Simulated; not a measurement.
**GdO: density, localisation and related maps**

Input file:

```
crystal:
  lattice:
    - [0.0, 2.7178813158, 2.7178813158]
    - [2.7178813158, 0.0, 2.7178813158]
    - [2.7178813158, 2.7178813158, 0.0]
  atoms:
    - { symbol: Gd, position: [0.0, 0.0, 0.0], spin: 7.0 }
    - { symbol: O, position: [0.75, 0.75, 0.75] }
hamiltonian:
  xc: lda
  pseudopotentials: { kind: paw }
magnetization:
  spin_polarized: true
kpoints:
  mp_grid: { grid: [9, 9, 9] }
scf:
  occupations: { method: fermi_dirac, width: 0.05 }
output:
  forces: true
  stress: true
  eigenvalues: true
  write_density: true
  write_potential: true
  elf: true
  volumetric_format: npy
```

Launched as:

```sh
dft run input.yaml --threads 2 --pin off --max-ram 5632MiB --backend cpu --events-out ev --progress --plain --runs-dir out
```

Below, planes, directions and counts refer to the conventional cell (a = 5.44 Å, b = 5.44 Å, c = 5.44 Å, α = 90.00°, β = 90.00°, γ = 90.00°).

Space group F-43m; computed pressure about −9 GPa in this cell; spin-polarised.

Level of theory: Kohn-Sham DFT of a periodic cell, LDA, built-in PAW.

Core electrons are frozen (PAW), and the valence fields are smoothed inside the atomic spheres.

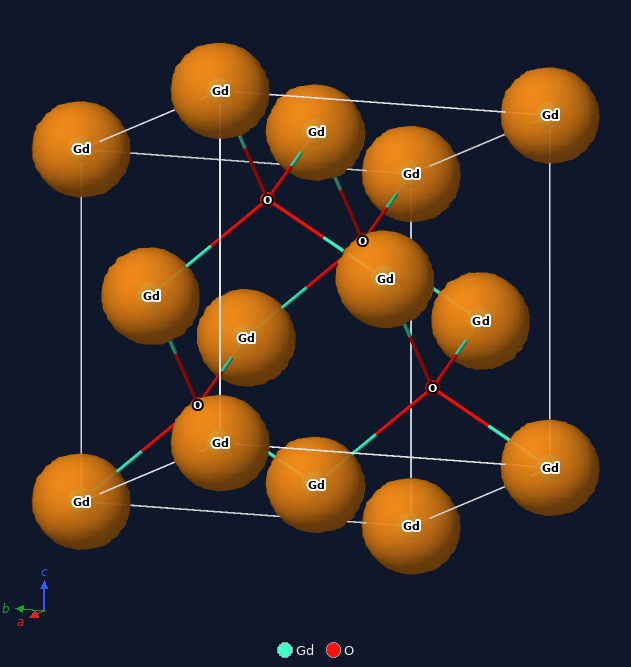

Figure 1. Isosurface of the spin density at +0.8 e/Å³ (orange), seen at an oblique angle. Sticks mark near contacts.

Q: Describe the spin distribution.

A: The largest spin moments sit on Gd: +6.7 μB (×4) in one cell of 8 atoms: parallel main moments, as they must be, since the calculation's own cell holds one magnetic site. The cell of the calculation (2 atoms) carries 7.1 μB of net spin moment.

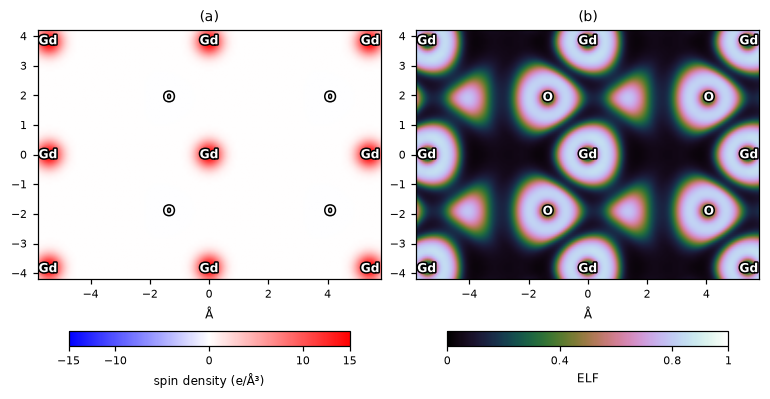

Figure 2. (a) spin density; (b) ELF on the (101) plane of the conventional cell.

Q: What do the fields say about this system?

A:
- The section cuts through Gd and O sites.
- Gd–O (2.35 Å): the ELF peaks at about 0.80 in the valence shell of O, 0.6 Å from its nucleus, and drops to about 0.15 between the two atoms; no localised pair shows between them.
- The ELF has a maximum of about 0.80 in the space between the atoms, 2.4 Å from four Gd atoms, on no atom or two-centre bond.
- The features right at Gd lie inside the PAW spheres, where the map follows smoothed inner orbitals and isn't to be read closely.

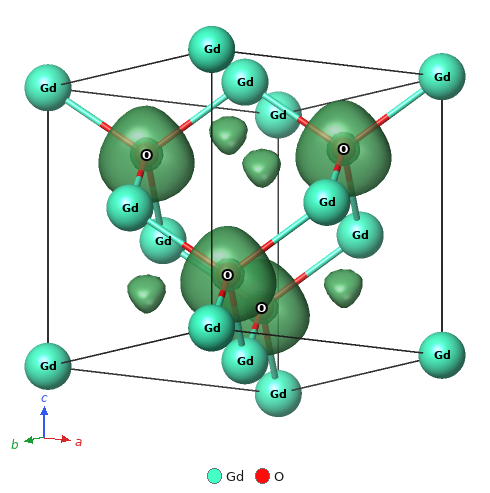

Figure 3. Isosurface of the electron localisation function at 0.65 (green), seen at an oblique angle. Core shells and regions of very low density are left out. Sticks mark near contacts.

Q: What do the ELF domains correspond to?

A: The ELF exceeds this value in four regions wrapped around O (the valence shell of each) and four pockets between the atoms, centred on no nucleus (multi-centre or interstitial), counted in one cell of 8 atoms. Any copies at cell faces, edges or corners count once.

Q: Metal or insulator at this level of theory?

A: It has no gap at the Fermi level in this calculation; for some compounds with open d or f shells that is a failure of the functional, or of the magnetic order tried, and not a property.

The LDA single point behind this (2 atoms in its input) took 7.3 s of wall time on 2 threads of Arm Neoverse V1, with a peak memory of 0.37 GiB. The host was shared, so the time is rough. The program was a development build.
